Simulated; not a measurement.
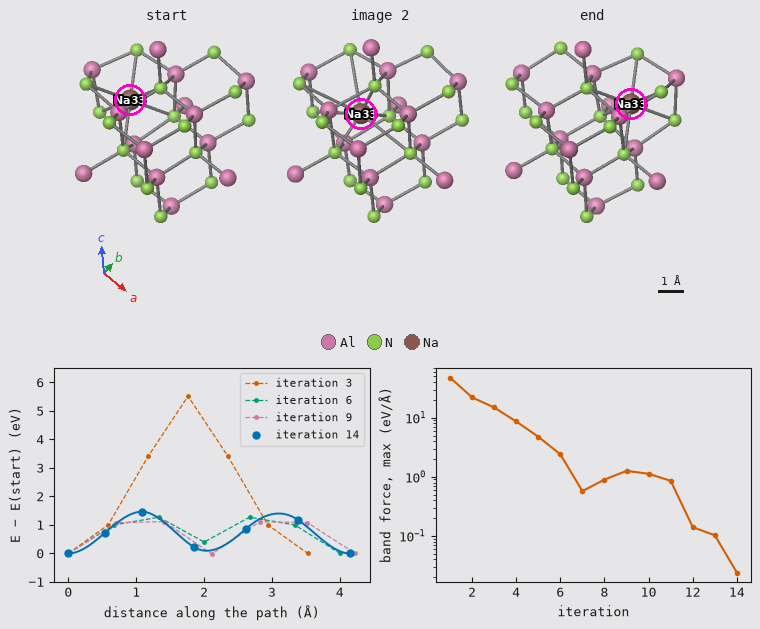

A nudged-elastic-band calculation for a defect cell of composition NaAl16N16 (cell charge +1) (33 atoms in the cell). Images are numbered from 0 (start) to 6 (end). The plot follows the band through its iterations. The picture is a ball-and-stick view of the atoms within 4.6 Å of the middle of the path, seen slightly off an axis. The moving atom is ringed, with any periodic copies. Bonds to atoms that aren't drawn are left out.

Level of theory: DFT PBE, scalar-relativistic, plane waves, PAW. Run with plane-wave cutoff 420 eV; k-point mesh 2 × 2 × 2; Gaussian smearing 0.02 eV; 5 movable images; climbing image.

Did the band converge, and can the barrier be trusted?

Answer. The run is converged, with reservations. The band converged in 14 iterations. The largest component of the band force went from 48 to 0.024 eV/Å. The climbing image converged on the top of the path. Its curvatures weren't checked. The first iteration put the highest image at 17.43 eV. The barrier is about 1.46 eV in both directions, with image 2 at the top; the ends have the same energy. The profile has 2 maxima (images 2, 5) with a dip at image 3 (+0.23 eV), so the process runs in steps.

Limits of the set-up: the periodic images lie only 7.6 Å apart, so the values are limited by the cell's size; the cell is charged, on a uniform background, and energies carry no finite-size correction.

Cost: a run of the PBE path search behind this (33 atoms in its input) took 8.4 min of wall time on 4 threads of Arm Neoverse V1, with a peak memory of 1.7 GiB. Launch command: `dft run input.yaml --threads 4 --pin off --max-ram 8192MiB --backend cpu --events-out ev --progress --plain --runs-dir out`. The host was shared with other jobs. The program was a development build.
